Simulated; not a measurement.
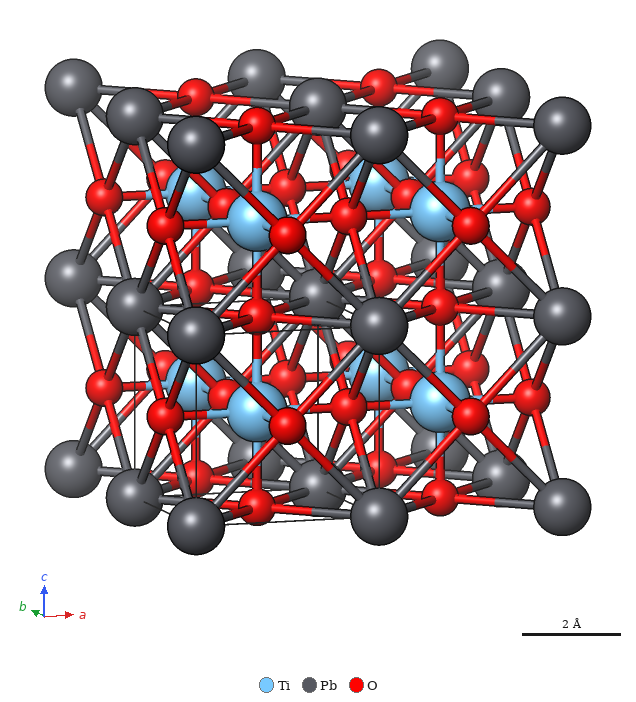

*The structure (ball-and-stick view of the cell of the calculation, repeated 2 × 2 × 2, seen slightly off an axis). An atom can appear more than once, as a periodic image.*

# TiPbO3: single-point calculation

The run: single-point calculation of TiPbO3 (Pm-3m, 5 atoms in the cell). Method and program: DFT PBE+D3(BJ), scalar-relativistic, plane waves, PAW, spin-polarised.

The structure derives from an entry of the Crystallography Open Database.

### The input
```yaml
crystal:
  lattice:
    - [3.9674, 0.0, 0.0]
    - [0.0, 3.9674, 0.0]
    - [0.0, 0.0, 3.9674]
  atoms:
    - { symbol: Ti, position: [0.5, 0.5, 0.5], spin: 1.0 }
    - { symbol: Pb, position: [0.0, 0.0, 0.0] }
    - { symbol: O, position: [0.0, 0.5, 0.5] }
    - { symbol: O, position: [0.5, 0.0, 0.5] }
    - { symbol: O, position: [0.5, 0.5, 0.0] }
basis:
  ecutwfc: 420
kpoints:
  mp_grid: { grid: [4, 4, 4] }
hamiltonian:
  xc: pbe
  dispersion: d3bj
scf:
  occupations: { method: gaussian, width: 0.1 }
  lower_state_search: "off"
output:
  forces: true
  stress: true
  eigenvalues: true
  populations: true
magnetization:
  spin_polarized: true
```

Run on 4 threads of Intel Xeon (Granite Rapids), 32 GiB of memory available, shared host.

Command:
```bash
dft run input.yaml --threads 4 --pin off --max-ram 10240MiB --backend cpu --events-out ev --progress --plain --runs-dir out
```

### The program's output
```
Engine: dft, x86_64-unknown-linux-gnu
Pseudopotentials: kind: paw
Pseudopotential: Ti, paw, valence charge 12, recommended cutoff 420 eV (normal), Ti.paw
Pseudopotential: Pb, paw, valence charge 14, recommended cutoff 420 eV (normal), Pb.paw
Pseudopotential: O, paw, valence charge 6, recommended cutoff 420 eV (normal), O.paw
Functional definition: PBE
  parameter kappa = 0.804
  parameter beta = 0.06672455060314922
  exchange = pbe_x(kappa = kappa, mu = beta*pi^2/3)
  correlation = pbe_c(beta = beta)
Crystal: 5 atoms, lattice volume = 62.448 Å³
Basis set: ecut = 420 eV, 1213 PW (Γ), exchange–correlation on 54×54×54 points (8 copies of the dense FFT grid, shifted against one another)
Bands: 28, of which v1, the nominal top of the filled ones, is band 22 counted from 1 (21 counted from 0)
Symmetry: 48 space group operations
Space group: Pm-3m (ITA 221), of the structure as read, at distance tolerance 4.0e-5 Å
Magnetic group: BNS 221.92 (UNI 1594), of the structure as read, at distance tolerance 4.0e-5 Å
k-points: 10 of 64
Non-local potential: Ti, projectors of the file, l = 0: 3, l = 1: 2, l = 2: 3, l = 3: 1
Non-local potential: Pb, projectors of the file, l = 0: 2, l = 1: 2, l = 2: 2, l = 3: 2
Non-local potential: O, projectors of the file, l = 0: 2, l = 1: 2, l = 2: 1
PAW form: soft (Blöchl's): semilocal exchange-correlation on the pseudo side does not see the compensation charge
PAW one-centre angular grid: Ti, 590 points (default); XC on 64 Gauss nodes
PAW one-centre angular grid: Pb, 590 points (default); XC on 64 Gauss nodes
PAW one-centre angular grid: O, 110 points (default); XC on 64 Gauss nodes
Initial density: superposition of atomic densities (chi_scale 0.1, normalization cell, long waves kept (reshape's long-wave potential 0.00 eV rms))
Starting moments: Σ|m| = 1 μB on 1 of 5 sites
Initial wavefunctions: pseudopotential atomic-orbital guess
Functional: x = pbe(κ = 0.804, μ = 0.2195149727645171), c = pbe(β = 0.06672455060314922)
SCF iter   1: F=—  HF=-16114.241407 eV  |F-HF|=—  |Δ(HF+E_count)|=         —  Δρ=4.70e-2 (↑3.27e-2 ↓4.70e-2)  dr2=2.79e0  dr2_m=5.28e-1  M=0.000 μB ∫|m|=0.326 μB  β_m=0.30  ethr=3.10e-3  ⟨swp⟩=6.4  Hψ=2551  notcnv=0
preconditioner: auto → Resta (q_TF=auto, 2.574 Å⁻¹)  ε∞=6.4  [insulator: Δε(μ)=0.411 eV  Ē_g=12.176 eV  σ=0.100 eV  W_gap=1.00  n_scr=18 (ndim 8)  ℏωp=28.2 eV  f_vac=0.000  D(μ)=0.02/eV (n_scr^D=0)  ε∞_Penn≈6.4]
spin=Collinear: Resta preconditioning applied to the charge; magnetization (m = ρ↑ − ρ↓) channel mixes plain (no charge-response kernel on spin).
SCF iter   2: F=—  HF=-16113.912289 eV  |F-HF|=—  |Δ(HF+E_count)|=   3.29e-1  Δρ=3.33e-2 (↑2.45e-2 ↓3.33e-2)  dr2=1.37e0  dr2_m=2.90e-1  M=0.000 μB ∫|m|=0.254 μB  β_m=0.30  ethr=3.10e-3  ⟨swp⟩=1.9  Hψ=788  notcnv=0  defer=27
SCF iter   3: F=—  HF=-16113.638977 eV  |F-HF|=—  |Δ(HF+E_count)|=   2.73e-1  Δρ=2.14e-2 (↑2.14e-2 ↓1.74e-2)  dr2=1.57e-1  dr2_m=1.68e-1  M=0.000 μB ∫|m|=0.178 μB  β_m=0.30  ethr=3.10e-3  ⟨swp⟩=2.5  Hψ=931  notcnv=0  defer=26
SCF iter   4: F=—  HF=-16113.637393 eV  |F-HF|=—  |Δ(HF+E_count)|=   1.58e-3  Δρ=1.53e-2 (↑1.53e-2 ↓1.16e-2)  dr2=3.66e-2  dr2_m=9.20e-2  M=0.000 μB ∫|m|=0.139 μB  β_m=0.30  ethr=3.57e-4  ⟨swp⟩=2.4  Hψ=851  notcnv=0  defer=28
SCF iter   5: F=—  HF=-16113.645047 eV  |F-HF|=—  |Δ(HF+E_count)|=   7.65e-3  Δρ=9.58e-3 (↑9.58e-3 ↓9.33e-3)  dr2=2.33e-3  dr2_m=5.01e-2  M=0.000 μB ∫|m|=0.112 μB  β_m=0.30  ethr=8.32e-5  ⟨swp⟩=2.0  Hψ=1067  notcnv=0  defer=28
SCF iter   6: F=—  HF=-16113.653296 eV  |F-HF|=—  |Δ(HF+E_count)|=   8.25e-3  Δρ=7.12e-3 (↑6.90e-3 ↓7.12e-3)  dr2=7.47e-4  dr2_m=2.78e-2  M=0.000 μB ∫|m|=0.090 μB  β_m=0.30  ethr=5.29e-6  ⟨swp⟩=2.6  Hψ=917  notcnv=0  defer=28
SCF iter   7: F=—  HF=-16113.658068 eV  |F-HF|=—  |Δ(HF+E_count)|=   4.77e-3  Δρ=5.24e-3 (↑5.24e-3 ↓5.19e-3)  dr2=8.67e-5  dr2_m=1.55e-2  M=0.000 μB ∫|m|=0.072 μB  β_m=0.30  ethr=1.70e-6  ⟨swp⟩=2.1  Hψ=931  notcnv=0  defer=28
Mixer restart at iter 7: flushing history
spin-set hold released at iteration 7 (site moments contracting): the magnetisation degrees of freedom join the quasi-Newton model from the next iteration; the mixer history was flushed
SCF iter   8: F=—  HF=-16113.660446 eV  |F-HF|=—  |Δ(HF+E_count)|=   2.38e-3  Δρ=3.92e-3 (↑3.91e-3 ↓3.92e-3)  dr2=5.16e-5  dr2_m=8.76e-3  M=0.000 μB ∫|m|=0.058 μB  β_m=0.65  ethr=1.97e-7  ⟨swp⟩=2.1  Hψ=936  notcnv=0  defer=28
SCF iter   9: F=—  HF=-16113.663702 eV  |F-HF|=—  |Δ(HF+E_count)|=   3.26e-3  Δρ=5.11e-4 (↑5.11e-4 ↓2.54e-4)  dr2=6.47e-5  dr2_m=7.86e-5  M=0.000 μB ∫|m|=0.010 μB  β_m=0.82  ethr=1.17e-7  ⟨swp⟩=3.0  Hψ=1036  notcnv=0  defer=28
SCF iter  10: F=—  HF=-16113.665068 eV  |F-HF|=—  |Δ(HF+E_count)|=   1.37e-3  Δρ=3.95e-4 (↑1.31e-4 ↓3.95e-4)  dr2=1.53e-4  dr2_m=1.36e-5  M=0.000 μB ∫|m|=0.004 μB  β_m=0.82  ethr=1.17e-7  ⟨swp⟩=2.2  Hψ=988  notcnv=0  defer=28
SCF iter  11: F=—  HF=-16113.665049 eV  |F-HF|=—  |Δ(HF+E_count)|=   1.89e-5  Δρ=1.01e-4 (↑1.01e-4 ↓3.52e-5)  dr2=6.84e-6  dr2_m=1.73e-6  M=0.000 μB ∫|m|=0.002 μB  β_m=0.89  ethr=1.17e-7  ⟨swp⟩=2.0  Hψ=955  notcnv=0  defer=28
SCF iter  12: F=—  HF=-16113.665049 eV  |F-HF|=—  |Δ(HF+E_count)|=   8.06e-8  Δρ=1.52e-5 (↑1.52e-5 ↓4.18e-6)  dr2=1.08e-7  dr2_m=4.33e-8  M=0.000 μB ∫|m|=0.000 μB  β_m=0.93  ethr=1.56e-8  ⟨swp⟩=1.9  Hψ=726  notcnv=0  defer=28
iter 13 did not close the SCF: its close was put off for a magnetic moment that had not settled (scf_convergence_deferred on its scf_iter line)
SCF iter  13: F=-16113.665049 eV  HF=-16113.665049 eV  |F-HF|=1.93e-10  |Δ(HF+E_count)|=   1.73e-8  Δρ=2.29e-6 (↑9.10e-7 ↓2.29e-6)  dr2=1.64e-9  dr2_m=9.30e-10  M=0.000 μB ∫|m|=0.000 μB  β_m=0.90  ethr=2.27e-10  ⟨swp⟩=10.0  Hψ=2220  notcnv=0
SCF iter  14: F=-16113.665049 eV  HF=-16113.665049 eV  |F-HF|=3.64e-11  |Δ(HF+E_count)|=   1.69e-9  Δρ=3.76e-7 (↑3.76e-7 ↓3.18e-7)  dr2=2.72e-10  dr2_m=1.76e-11  M=0.000 μB ∫|m|=0.000 μB  ethr=3.74e-12  ⟨swp⟩=1.3  Hψ=1588  notcnv=0
WARN: the starting moments were not kept: the SCF closed with an absolute magnetisation of 3.6e-6 μB, where they sum to 1 μB in size (1 site). That is at most 0.1 of that sum. Measured as dr2_m measures the in/out step, that magnetisation stands 1.5e-12 eV from none, at or under the dr2_threshold of 1.0e-7 eV: it is no larger than a step whose dr2_m would equal this threshold. The system may hold no moment; this SCF shows only that its start led to no more than that. To try another start: raise the starting moments (crystal.atoms[].spin, magnetization.per_species, magnetization.initial_magnetization, or on a non-collinear deck that types none of these the spinor_matrix: blocks that start its atoms; where the total moment is fixed, keep their sum and leave initial_magnetization as it is; typed ones take the place of any that the run laid by itself, positive ones on a crystal's lanthanoids without a Hubbard term where scf.initial_density.shell_occupations: [] is typed) or, if the notice of its spin-set hold's release reads "site moments contracting" or "site moments show no strong build", lengthen the hold (scf.mixing.spin_hold: { on: { confirm: 4 } }). Each may lead to a state that holds a moment. A second SCF, from the converged charge density, with the starting moments and any scf.initial_density.shell_occupations laid on it anew, would have followed, and was not run: the deck does not ask for one (magnetization.retry_lost_moments is false, the default). To let it run, set magnetization.retry_lost_moments: true and run the deck again, where that key's refused combinations let it; where memory then withholds it, that run's warning says so.
SCF 1 converged in 14 iterations: F = -16113.665049 eV  dr2 = 2.72e-10
  greatest PAW one-centre occupation: 0.999 electrons in one spin orbital (limit 2), on the Ti atom at site 0 (counted from 0), in its partial waves of l = 0
```

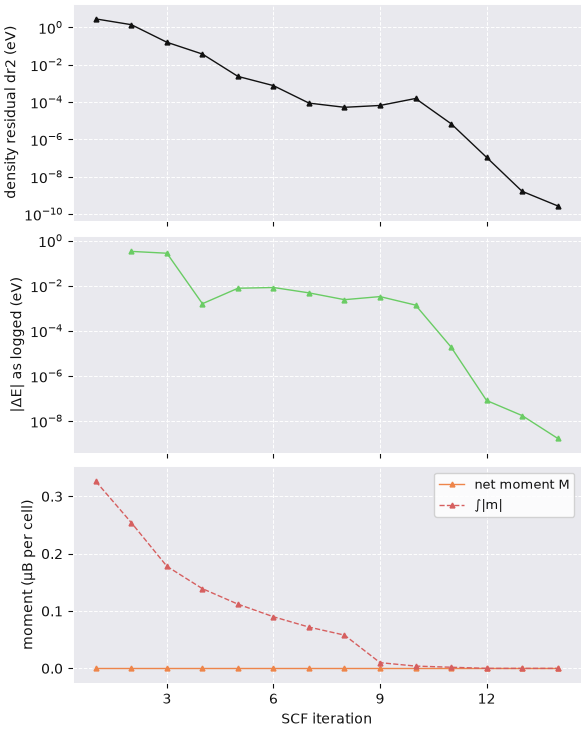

*Convergence of the self-consistent field: density residual dr2, size of the energy change and magnetic moment against the SCF iteration.*

The residual comes down, with one marked jump up, by a factor of about 2.5, at step 10. The net moment stays at 0.0 μB per cell, and ∫|m| falls to zero.

```
SCF converged after 14 iterations
Magnetization: 0.0000 μB (22.0000 up, 22.0000 down)
Absolute magnetization: 0.0000 μB (∫|ρ↑−ρ↓|, with the PAW one-centre terms)
Spin contamination: 0.0000 ħ² per cell (⟨S²⟩ above its minimum at these occupations)
Per-site moments (μB) at R_I (Å): [(-4.860124778969851e-7, 0.81827625), (1.645787318652035e-7, 1.1572173705177975), (-1.5912093194459222e-7, 0.81827625), (-1.5912093185739645e-7, 0.81827625), (-1.5912093191897077e-7, 0.81827625)]
Free energy (F): -16113.665049 eV
Harris-Foulkes:  -16113.665049 eV  (|F-HF|=3.64e-11)
Internal energy: -16113.665049 eV  (E = F + TS)
E sigma→0 (E₀):  -16113.665049 eV
Fermi energy:    11.299718 eV
--- Per-component energies (eV) ---
  E_band       = -167.235096
  E_kinetic    = 1082.652610
  E_local      = -2588.386693  (includes V_loc(G=0)·N_el)
  E_nonlocal   = 496.290824
  E_hartree    = 991.347272
  E_xc         = -542.420778
  E_vxc        = -540.263365  (∫ρ·V_xc dr)
  E_paw        = -11919.742439  (= ΣΔE_a)
  E_vpaw       = -600.229957  (= ΣTr[D̂ρ^β])
  E_aug_tail   = 0.007511  (compensation charges beyond the density's cutoff)
  E_ewald      = -3632.065064
  E_disp       = -1.348293  (pairwise vdW)
  E_smearing   = -0.000000  (= −TS)
  E_closure    = 0.000000  (closes the sum)
  Σ components = -16113.665049   (vs F -16113.665049, Δ=0.00e0)
--- Forces (eV/Å), atoms counted from 1 ---
  atom   1  Ti     0.00000000     0.00000000     0.00000000
  atom   2  Pb    -0.00000000     0.00000000     0.00000000
  atom   3  O      0.00000000     0.00000000     0.00000000
  atom   4  O      0.00000000    -0.00000000     0.00000000
  atom   5  O      0.00000000    -0.00000000    -0.00000000
  max |Σ_I F_I| component: 5.01e-29 eV/Å
--- Stress (GPa, compression-positive) ---
       -3.487246       0.000000       0.000000
        0.000000      -3.487246       0.000000
        0.000000       0.000000      -3.487246
  P = ⅓ Tr σ = -3.4872 GPa (-34.872 kbar)
--- Band table (eV; the first three rows and the last of 20) ---
  k-point 0 ↑: bands = ["-46.4206", "-22.6466", "-22.6466", "-22.6466", "-7.3673", "-6.3171", "-6.3171", "-5.1072", "-5.1072", "-5.1072", "-4.9655", "-4.9655", "4.5553", "6.7051", "6.7051", "6.7051", "9.0631", "9.0631", "9.0631", "9.5385", "9.5385", "9.5385", "12.1214", "12.1214", "12.1214", "14.1930", "14.1930", "17.8886"]
  k-point 1 ↑: bands = ["-46.4201", "-22.6750", "-22.6455", "-22.6455", "-7.1231", "-6.2302", "-6.2237", "-5.1273", "-5.1273", "-5.1055", "-5.0714", "-4.9549", "3.7838", "6.7889", "6.9387", "6.9387", "8.4947", "8.4947", "8.9450", "9.2967", "9.4834", "9.4834", "12.1245", "13.0047", "13.0047", "14.1947", "15.2141", "15.6296"]
  k-point 2 ↑: bands = ["-46.4196", "-22.7031", "-22.6445", "-22.6445", "-6.8551", "-6.1492", "-6.1089", "-5.1985", "-5.1473", "-5.1473", "-5.1039", "-4.9477", "3.3227", "5.9566", "7.3991", "7.3991", "7.7541", "7.7541", "8.8323", "9.5620", "9.5620", "10.4837", "12.1277", "13.2413", "13.7384", "13.7384", "14.1962", "16.3956"]
  k-point 9 ↓: bands = ["-46.4177", "-22.6978", "-22.6978", "-22.6978", "-6.2082", "-6.2082", "-6.2082", "-5.0653", "-5.0653", "-4.7114", "-4.7114", "-4.7114", "4.8006", "5.2120", "5.2120", "5.2120", "5.6576", "6.1828", "6.1828", "10.1551", "10.1551", "10.1551", "14.0635", "14.0635", "14.0635", "17.1248", "17.1248", "17.1248"]
--- Löwdin populations: 5 sites ---
  site symbol       q [e]    m [muB]
     0     Ti     10.6867    -0.0000
     1     Pb     13.0168     0.0000
     2      O      6.7122    -0.0000
     3      O      6.7122    -0.0000
     4      O      6.7122    -0.0000
  spilling = 0.003631 (of n_electrons = 44.000000)
```

### File populations.tsv
```
# site	symbol	l	j	q_up	q_dn
# orbitals = lowdin
# n_electrons = 44.000000
# spilling = 0.003631
0	Ti	0_3S	-	0.959399	0.959399
0	Ti	0_4S	-	0.231188	0.231188
0	Ti	1_3P	-	2.994493	2.994493
0	Ti	2_3D	-	1.158285	1.158286
1	Pb	0_6S	-	0.962205	0.962205
1	Pb	1_6P	-	0.548456	0.548455
1	Pb	2_5D	-	4.997755	4.997755
2	O	0_2S	-	0.894673	0.894673
2	O	1_2P	-	2.461437	2.461437
3	O	0_2S	-	0.894673	0.894673
3	O	1_2P	-	2.461437	2.461437
4	O	0_2S	-	0.894673	0.894673
4	O	1_2P	-	2.461437	2.461437
```

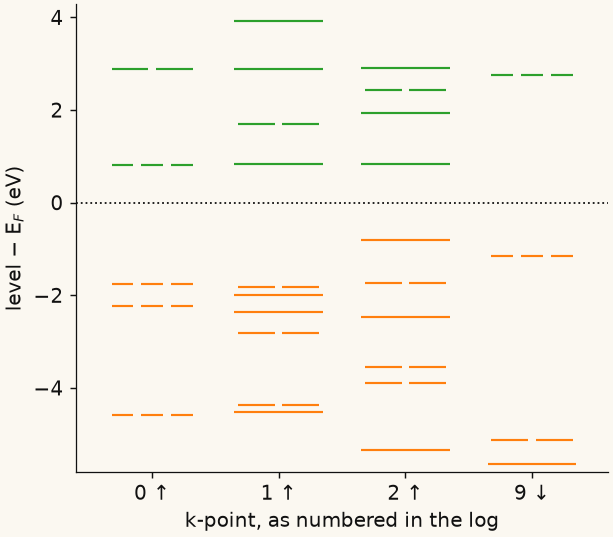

*Kohn–Sham levels near the Fermi level (dotted) at the few k-points that the log prints; levels within 0.02 eV of each other stand side by side.*

Among these points the highest filled and lowest empty levels are 1.64 eV apart, which is the gap on the mesh.

### Summary

```tsv
quantity	value
outcome	converged
space group (tolerance 0.01 Å)	Pm-3m (221)
electrons treated	44
free energy	−16113.6650 eV
Fermi energy	11.300 eV
gap on the k-point mesh	1.64 eV
net moment of the cell	0.00 μB
integrated absolute moment	0.00 μB
pressure	−3.49 GPa
largest force (length of the vector)	under 0.001 eV/Å
wall time	0.88 s (CPU time 2.6 s)
peak memory	0.38 GiB
```

### Notes

Warnings of the run: some starting moments were not kept. Spin–orbit coupling is left out, which matters for Pb.
